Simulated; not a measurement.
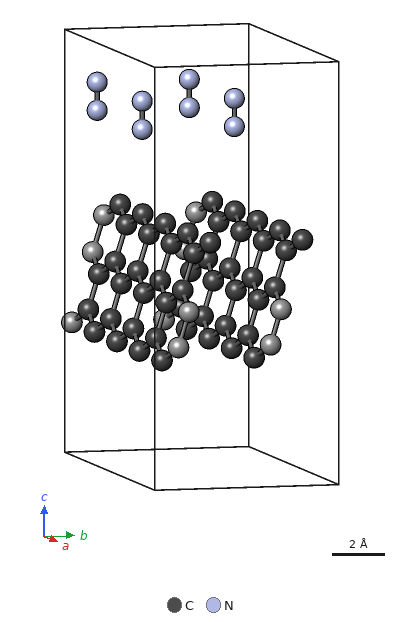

Fig. 1: The structure (ball-and-stick view of the 2 × 2 repeat of the cell, with the vacuum cut short, seen slightly off an axis; neighbours outside the cell are drawn fainter). Near neighbours in the crystal (not all of them lie inside the picture): C has 2 C at 1.38 to 1.42 Å; C has 3 C at 1.38 to 1.49 Å; N has 1 N at 1.10 Å.

Single-point calculation, with input and output: C$_{6}$N

The run: single-point calculation of C$_{6}$N (slab, 14 atoms in the cell). Method and program: DFT PBE+D3(BJ), scalar-relativistic, plane waves, PAW, PAW set soft_1, no spin polarisation.

The structure derives from an entry of the Crystallography Open Database. Figures and captions count atoms from 1; the log counts them from 0 in places.

### Output
```
Engine: dft, x86_64-unknown-linux-gnu
Pseudopotentials: kind: paw
Pseudopotential: C, paw, valence charge 4, recommended cutoff 420 eV (normal), [file]
Pseudopotential: N, paw, valence charge 5, recommended cutoff 420 eV (normal), [file]
Functional definition: PBE
  parameter kappa = 0.804
  parameter beta = 0.06672455060314922
  exchange = pbe_x(kappa = kappa, mu = beta*pi^2/3)
  correlation = pbe_c(beta = beta)
Crystal: 14 atoms, lattice volume = 412.182 Å³
Basis set: ecut = 420 eV, 8035 PW (Γ), exchange–correlation on 72×50×320 points (8 copies of the dense FFT grid, shifted against one another)
Bands: 43, of which v1, the nominal top of the filled ones, is band 29 counted from 1 (28 counted from 0)
Symmetry: 1 space group operations
Space group: P1 (ITA 1), of the structure as read, at distance tolerance 7.4e-5 Å
k-points: 26 of 48 (time reversal used)
Non-local potential: C, projectors of the file, l = 0: 2, l = 1: 2, l = 2: 1
Non-local potential: N, projectors of the file, l = 0: 2, l = 1: 2, l = 2: 1
PAW form: soft (Blöchl's): semilocal exchange-correlation on the pseudo side does not see the compensation charge
PAW one-centre angular grid: C, 110 points (default); XC on 64 Gauss nodes
PAW one-centre angular grid: N, 110 points (default); XC on 64 Gauss nodes
Initial wavefunctions: pseudopotential atomic-orbital guess
Functional: x = pbe(κ = 0.804, μ = 0.2195149727645171), c = pbe(β = 0.06672455060314922)
SCF iter   1: F=—  HF=-3774.400887 eV  |F-HF|=—  |Δ(HF+E_count)|=         —  Δρ=7.00e-2  dr2=2.03e1  ethr=3.10e-3  p=0.000 e·Å  D=2.75e-7 V/Å  ΔV_dip=-0.00 eV  dr2_dipole=1.34e0  V_vac-E_F(+/−)=8.69/8.69 eV  ⟨swp⟩=7.9  Hψ=5654  notcnv=0  defer=79
efield: sawtooth ramp at fractional position 0.8523 (placed from the atoms, in the widest stretch of the axis that holds none; the zero of the levels goes with the place), width 0.0400; the density the first Hamiltonian is built on has a dipole p = 0.000 e·Å; the dipole correction subtracts the counter field D = 2.75e-7 V/Å, which shifts the + side's vacuum level by -0.00 eV against the − side's; the planar-averaged density in the ramp window peaks in size at 8.0e-7 e/Å³
preconditioner: auto → LDOS  [metal: Δε(μ)=0.014 eV  Ē_g=13.427 eV  σ=0.050 eV  W_gap=0.16  n_scr=50 (ndim 8)  ℏωp=13.7 eV  f_vac=0.558  D(μ)=9.55/eV (n_scr^D=56)  β→1.0]
SCF iter   2: F=—  HF=-3768.532235 eV  |F-HF|=—  |Δ(HF+E_count)|=    5.87e0  Δρ=2.46e-2  dr2=4.70e0  ethr=3.10e-3  p=0.076 e·Å  D=3.32e-2 V/Å  ΔV_dip=-0.78 eV  dr2_dipole=3.24e-1  V_vac-E_F(+/−)=7.24/8.02 eV  ⟨swp⟩=3.4  Hψ=2832  notcnv=0  defer=192
SCF iter   3: F=—  HF=-3767.990469 eV  |F-HF|=—  |Δ(HF+E_count)|=   5.42e-1  Δρ=9.78e-3  dr2=1.43e0  ethr=3.10e-3  p=-0.017 e·Å  D=-7.63e-3 V/Å  ΔV_dip=0.18 eV  dr2_dipole=2.82e-1  V_vac-E_F(+/−)=7.89/7.71 eV  ⟨swp⟩=2.9  Hψ=2339  notcnv=0  defer=152
SCF iter   4: F=—  HF=-3767.886184 eV  |F-HF|=—  |Δ(HF+E_count)|=   1.04e-1  Δρ=5.35e-3  dr2=2.99e-1  ethr=2.47e-3  p=0.041 e·Å  D=1.78e-2 V/Å  ΔV_dip=-0.42 eV  dr2_dipole=8.51e-3  V_vac-E_F(+/−)=7.03/7.45 eV  ⟨swp⟩=1.9  Hψ=1374  notcnv=0  defer=156
SCF iter   5: F=—  HF=-3767.849444 eV  |F-HF|=—  |Δ(HF+E_count)|=   3.67e-2  Δρ=3.99e-3  dr2=1.95e-1  ethr=5.15e-4  p=0.049 e·Å  D=2.16e-2 V/Å  ΔV_dip=-0.51 eV  dr2_dipole=8.56e-3  V_vac-E_F(+/−)=6.66/7.17 eV  ⟨swp⟩=2.1  Hψ=1557  notcnv=0  defer=170
SCF iter   6: F=—  HF=-3767.836176 eV  |F-HF|=—  |Δ(HF+E_count)|=   1.33e-2  Δρ=4.46e-3  dr2=1.33e-1  ethr=3.36e-4  p=0.069 e·Å  D=3.02e-2 V/Å  ΔV_dip=-0.71 eV  dr2_dipole=2.16e-2  V_vac-E_F(+/−)=6.22/6.93 eV  ⟨swp⟩=2.1  Hψ=1898  notcnv=0  defer=170
SCF iter   7: F=—  HF=-3767.818370 eV  |F-HF|=—  |Δ(HF+E_count)|=   1.78e-2  Δρ=2.09e-3  dr2=3.50e-2  ethr=2.30e-4  p=0.044 e·Å  D=1.92e-2 V/Å  ΔV_dip=-0.45 eV  dr2_dipole=1.55e-3  V_vac-E_F(+/−)=6.39/6.84 eV  ⟨swp⟩=2.2  Hψ=2266  notcnv=0  defer=161
SCF iter   8: F=—  HF=-3767.816171 eV  |F-HF|=—  |Δ(HF+E_count)|=   2.20e-3  Δρ=1.00e-3  dr2=6.03e-3  ethr=6.04e-5  p=0.050 e·Å  D=2.19e-2 V/Å  ΔV_dip=-0.51 eV  dr2_dipole=1.33e-4  V_vac-E_F(+/−)=6.27/6.79 eV  ⟨swp⟩=2.0  Hψ=1278  notcnv=0  defer=161
SCF iter   9: F=—  HF=-3767.815904 eV  |F-HF|=—  |Δ(HF+E_count)|=   2.67e-4  Δρ=5.01e-4  dr2=1.96e-3  ethr=1.04e-5  p=0.053 e·Å  D=2.31e-2 V/Å  ΔV_dip=-0.54 eV  dr2_dipole=1.44e-4  V_vac-E_F(+/−)=6.27/6.81 eV  ⟨swp⟩=1.5  Hψ=982  notcnv=0  defer=161
SCF iter  10: F=—  HF=-3767.815648 eV  |F-HF|=—  |Δ(HF+E_count)|=   2.56e-4  Δρ=1.90e-4  dr2=1.95e-4  ethr=3.38e-6  p=0.053 e·Å  D=2.33e-2 V/Å  ΔV_dip=-0.55 eV  dr2_dipole=1.52e-5  V_vac-E_F(+/−)=6.29/6.83 eV  ⟨swp⟩=2.2  Hψ=1274  notcnv=0  defer=161
SCF iter  11: F=—  HF=-3767.815644 eV  |F-HF|=—  |Δ(HF+E_count)|=   4.06e-6  Δρ=8.83e-5  dr2=6.20e-5  ethr=3.37e-7  p=0.053 e·Å  D=2.33e-2 V/Å  ΔV_dip=-0.55 eV  dr2_dipole=1.30e-5  V_vac-E_F(+/−)=6.30/6.85 eV  ⟨swp⟩=2.3  Hψ=1488  notcnv=0  defer=161
SCF iter  12: F=—  HF=-3767.815719 eV  |F-HF|=—  |Δ(HF+E_count)|=   7.57e-5  Δρ=3.97e-5  dr2=2.65e-5  ethr=1.07e-7  p=0.053 e·Å  D=2.31e-2 V/Å  ΔV_dip=-0.54 eV  dr2_dipole=6.55e-6  V_vac-E_F(+/−)=6.31/6.85 eV  ⟨swp⟩=2.8  Hψ=1686  notcnv=0  defer=161
SCF iter  13: F=—  HF=-3767.815721 eV  |F-HF|=—  |Δ(HF+E_count)|=   1.40e-6  Δρ=2.96e-5  dr2=1.70e-5  ethr=4.56e-8  p=0.053 e·Å  D=2.31e-2 V/Å  ΔV_dip=-0.54 eV  dr2_dipole=4.24e-6  V_vac-E_F(+/−)=6.31/6.85 eV  ⟨swp⟩=1.0  Hψ=961  notcnv=0  defer=161
SCF iter  14: F=—  HF=-3767.815721 eV  |F-HF|=—  |Δ(HF+E_count)|=   5.01e-8  Δρ=1.09e-5  dr2=1.90e-6  ethr=2.94e-8  p=0.053 e·Å  D=2.31e-2 V/Å  ΔV_dip=-0.54 eV  dr2_dipole=4.10e-7  V_vac-E_F(+/−)=6.31/6.86 eV  ⟨swp⟩=1.0  Hψ=947  notcnv=0  defer=161
SCF iter  15: F=—  HF=-3767.815721 eV  |F-HF|=—  |Δ(HF+E_count)|=   2.52e-7  Δρ=6.94e-6  dr2=4.22e-7  ethr=3.27e-9  p=0.052 e·Å  D=2.30e-2 V/Å  ΔV_dip=-0.54 eV  dr2_dipole=8.14e-8  V_vac-E_F(+/−)=6.31/6.86 eV  ⟨swp⟩=1.0  Hψ=1019  notcnv=0  defer=161
SCF iter  16: F=—  HF=-3767.815721 eV  |F-HF|=—  |Δ(HF+E_count)|=   2.58e-8  Δρ=4.94e-6  dr2=2.22e-7  ethr=7.27e-10  p=0.053 e·Å  D=2.31e-2 V/Å  ΔV_dip=-0.54 eV  dr2_dipole=8.87e-9  V_vac-E_F(+/−)=6.31/6.86 eV  ⟨swp⟩=2.0  Hψ=1534  notcnv=0  defer=161
SCF iter  17: F=-3767.815721 eV  HF=-3767.815721 eV  |F-HF|=7.53e-9  |Δ(HF+E_count)|=   8.31e-8  Δρ=1.67e-6  dr2=2.91e-8  ethr=1.72e-10  p=0.052 e·Å  D=2.30e-2 V/Å  ΔV_dip=-0.54 eV  dr2_dipole=3.72e-9  V_vac-E_F(+/−)=6.31/6.86 eV  ⟨swp⟩=23.2  Hψ=8094  notcnv=0
SCF 1 converged in 17 iterations: F = -3767.815721 eV  dr2 = 2.91e-8
  greatest PAW one-centre occupation: 0.859 electrons in one spin orbital (limit 2), on the N atom at site 13 (counted from 0), in its partial waves of l = 0
```

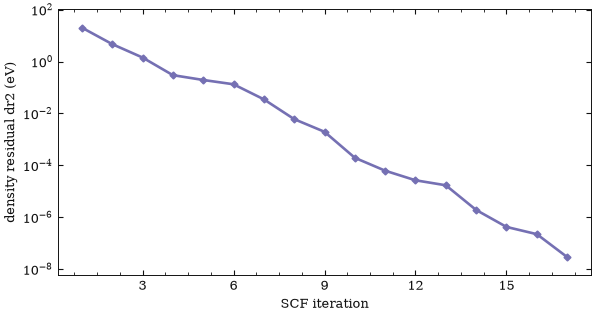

Fig. 2: Convergence of the self-consistent field: density residual dr2 against the SCF iteration. The residual falls at every step.

```
SCF converged after 17 iterations
Free energy (F): -3767.815721 eV
Harris-Foulkes:  -3767.815721 eV  (|F-HF|=7.53e-9)
Internal energy: -3767.799521 eV  (E = F + TS)
E sigma→0 (E₀):  -3767.807621 eV
Entropy (-TS):   -0.016200 eV (-1.157 meV/atom)
Fermi energy:    -2.626021 eV
Dipole field:    D = 0.023090 V/Å  (p = 0.052596 e·Å, saw-weighted, corrected)
Work function:   Φ+ = 6.3131 eV   Φ− = 6.8557 eV
Levels:          The Fermi level and band energies are counted from a zero that moves with the ramp; work functions are not
--- Per-component energies (eV) ---
  E_band       = -627.117858
  E_kinetic    = 1283.132925
  E_local      = -26591.200091  (includes V_loc(G=0)·N_el)
  E_nonlocal   = 361.602099
  E_hartree    = 12637.425485
  E_xc         = -667.881060
  E_vxc        = -824.517367  (∫ρ·V_xc dr)
  E_paw        = -1455.374816  (= ΣΔE_a)
  E_vpaw       = -132.636016  (= ΣTr[D̂ρ^β])
  E_aug_tail   = 0.001832  (compensation charges beyond the density's cutoff)
  E_efield     = 0.000607  (sawtooth field / dipole correction)
  E_vefield    = 1.667703  (∫n·V_field dr)
  E_ewald      = 10665.947585
  E_disp       = -1.454087  (pairwise vdW)
  E_smearing   = -0.016200  (= −TS)
  E_closure    = 0.000000  (closes the sum)
  Σ components = -3767.815721   (vs F -3767.815721, Δ=0.00e0)
--- Forces (eV/Å), atoms counted from 1 ---
  atom   1  C      0.01516158     0.47922741     1.72855779
  atom   2  C      0.00832296     0.47908017     1.72947419
  atom   3  C     -0.00808908    -0.95042903    -3.19987199
  atom   4  C     -0.00786741    -0.94847745    -3.19769369
  atom   5  C     -0.00303867     0.47012090     1.45559180
  atom   6  C     -0.00423442     0.47201374     1.46116462
  atom   7  C     -0.00692383    -0.00450225     0.00233338
  atom   8  C      0.00481624    -0.00425916     0.00394437
  atom   9  C     -0.00001817     0.00442414     0.00488376
  atom  10  C     -0.00428122     0.00586810     0.01206601
  atom  11  C      0.00606198    -0.00478163    -0.01475987
  atom  12  C      0.00074076     0.00377544     0.04873793
  atom  13  N     -0.00098612    -0.00508653    -0.34025511
  atom  14  N      0.00033186     0.00304426     0.30569269
  max |Σ_I F_I| component: 1.34e-4 eV/Å
--- Band table (eV; the first three rows and the last of 26) ---
  k-point 0: bands = ["-24.7947", "-21.4226", "-19.6790", "-17.2872", "-17.2008", "-17.1453", "-15.4929", "-15.2821", "-13.4745", "-13.4533", "-12.8314", "-10.1312", "-9.7318", "-9.5713", "-8.7887", "-8.5492", "-8.4202", "-8.2080", "-7.9370", "-7.3684", "-6.9843", "-6.9339", "-5.8865", "-5.3551", "-4.4799", "-4.1260", "-3.1357", "-3.0379", "-2.9749", "-2.0949", "-1.6714", "-1.2588", "-0.2018", "0.4213", "1.2950", "1.4545", "1.8943", "2.8781", "3.0121", "3.6661", "3.9557", "4.2777", "4.5939"]
  k-point 1: bands = ["-24.7898", "-21.3889", "-19.6550", "-17.2761", "-17.2031", "-17.1062", "-15.4836", "-15.2670", "-13.4748", "-13.4435", "-12.8303", "-10.1138", "-9.7326", "-9.5733", "-8.8024", "-8.7273", "-8.5492", "-8.1981", "-8.0281", "-7.3684", "-7.1506", "-6.9024", "-5.8865", "-5.3917", "-4.7036", "-4.1885", "-3.1253", "-3.0051", "-2.9631", "-2.0491", "-1.7725", "-1.3628", "-0.1825", "0.3585", "1.3545", "1.4729", "1.7415", "3.1609", "3.3147", "3.8517", "4.1079", "4.6404", "4.7317"]
  k-point 2: bands = ["-24.7780", "-21.3049", "-19.5967", "-17.2506", "-17.1739", "-17.0457", "-15.4571", "-15.2353", "-13.4665", "-13.4293", "-12.8291", "-10.0712", "-9.7351", "-9.5777", "-9.3764", "-8.7870", "-8.5491", "-8.2248", "-8.1734", "-7.5807", "-7.3682", "-6.8228", "-5.8865", "-5.5439", "-5.0529", "-4.4627", "-3.1016", "-2.9338", "-2.9305", "-2.0426", "-1.9526", "-1.6203", "-0.2366", "0.2592", "1.3853", "1.4166", "1.5227", "3.6379", "4.1882", "4.3768", "4.7017", "4.9221", "5.2781"]
  k-point 25: bands = ["-24.7606", "-20.1095", "-20.1085", "-18.4800", "-18.4775", "-16.2593", "-16.2578", "-12.6175", "-12.6166", "-11.3842", "-11.3824", "-10.7215", "-10.7212", "-10.0041", "-9.1642", "-9.1630", "-8.7003", "-8.6997", "-8.4676", "-8.4598", "-8.4543", "-8.1737", "-6.7999", "-6.7890", "-6.7110", "-4.4912", "-4.4907", "-2.6012", "-2.5994", "-2.4924", "-2.4906", "0.2267", "0.2280", "1.0432", "1.4838", "2.9428", "2.9444", "4.9631", "4.9695", "5.6226", "5.9779", "6.7975", "6.8279"]
```

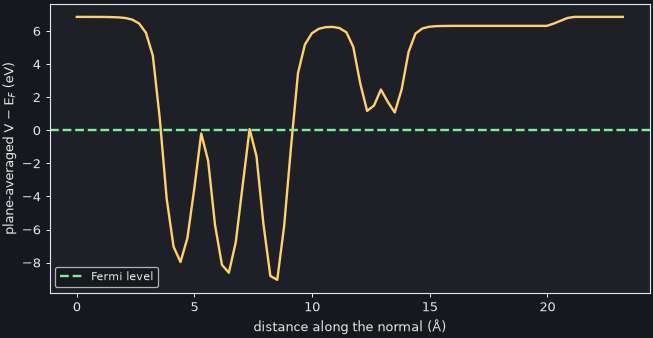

Fig. 3: Plane average of the electrostatic potential energy of an electron across the cell, from the Fermi level. The vacuum level lies 6.31 eV above the Fermi level on the upper side and 6.86 eV on the lower.

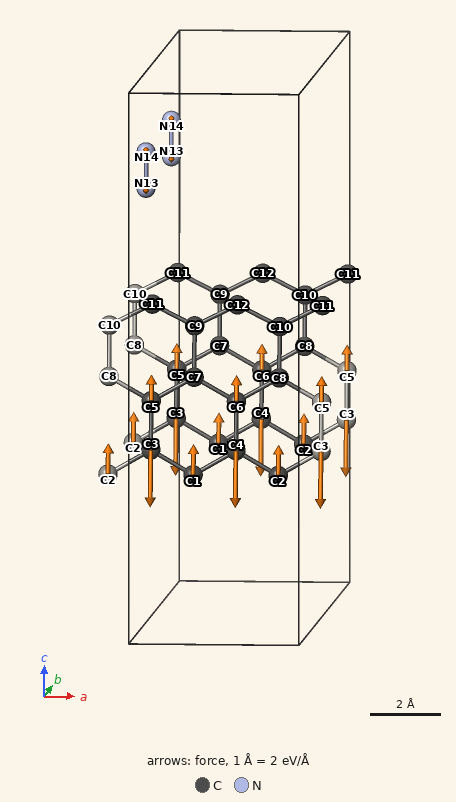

Fig. 4: Forces on the atoms as orange arrows (ball-and-stick view of the 1 × 2 repeat of the cell, with the vacuum cut short, seen slightly off an axis; neighbours outside the cell are drawn fainter; atoms are numbered from 1 in the order of the input); the smallest are left out. The largest act on C3, C4 (3.34 eV/Å); C1, C2 (1.79 eV/Å); C6 (1.54 eV/Å); C5 (1.53 eV/Å). The geometry is not a stationary point of this energy.

The run was set up as follows.

### Input
```yaml
crystal:
  lattice:
    - [4.929222855, 0.0, 0.0]
    - [0.6166369006, 3.5586578719, 0.0]
    - [0.0, 0.0, 23.4976437319]
  atoms:
    - { symbol: C, position: [0.3564276906, 0.1499632937, 0.1702298343] }
    - { symbol: C, position: [0.8564276906, 0.1499632937, 0.1702298343] }
    - { symbol: C, position: [0.0989390322, 0.2099625304, 0.1991270674] }
    - { symbol: C, position: [0.5989390322, 0.2099625304, 0.1991270674] }
    - { symbol: C, position: [0.0841110521, 0.3299262058, 0.2569047739] }
    - { symbol: C, position: [0.5841110521, 0.3299262058, 0.2569047739] }
    - { symbol: C, position: [0.326666737, 0.3895095889, 0.2850339125] }
    - { symbol: C, position: [0.826666737, 0.3895095889, 0.2850339125] }
    - { symbol: C, position: [0.310517815, 0.5194460093, 0.3452144215] }
    - { symbol: C, position: [0.810517815, 0.5194460093, 0.3452144215] }
    - { symbol: C, position: [0.0532190619, 0.5779315754, 0.3701496129] }
    - { symbol: C, position: [0.5532190619, 0.5779315754, 0.3701496129] }
    - { symbol: "N", position: [0.0532190619, 1.3279315754, 0.5276122097] }
    - { symbol: "N", position: [0.0532190619, 1.3279315754, 0.5744254141] }
basis:
  ecutwfc: 420
kpoints:
  mp_grid: { grid: [6, 8, 1] }
hamiltonian:
  xc: pbe
  pseudopotentials: { kind: paw, paw: { folder: soft_1 } }
  dispersion: d3bj
scf:
  occupations: { method: gaussian, width: 0.05 }
output:
  forces: true
  eigenvalues: true
efield:
  axis: 3
  dipole_correction: true
  ramp_width: 0.04
```

Run as:
```bash
dft run input.yaml --threads 1 --pin off --max-ram 3072MiB --backend cpu --events-out ev --progress --plain --runs-dir out
```

### Summary

| quantity | value |
| --- | --- |
| outcome | converged |
| electrons treated | 58 |
| free energy | −3767.8157 eV |
| work function, top face | 6.31 eV |
| work function, bottom face | 6.86 eV |
| Fermi energy | −2.626 eV |
| gap on the k-point mesh | none (metallic) |
| work function (upper face) | 6.31 eV |
| largest force (length of the vector) | 3.338 eV/Å |
| hardware | 1 thread of Intel Xeon (Granite Rapids), 32 GiB of memory available, shared host |
| wall time | 31 s |
| peak memory | 0.68 GiB |
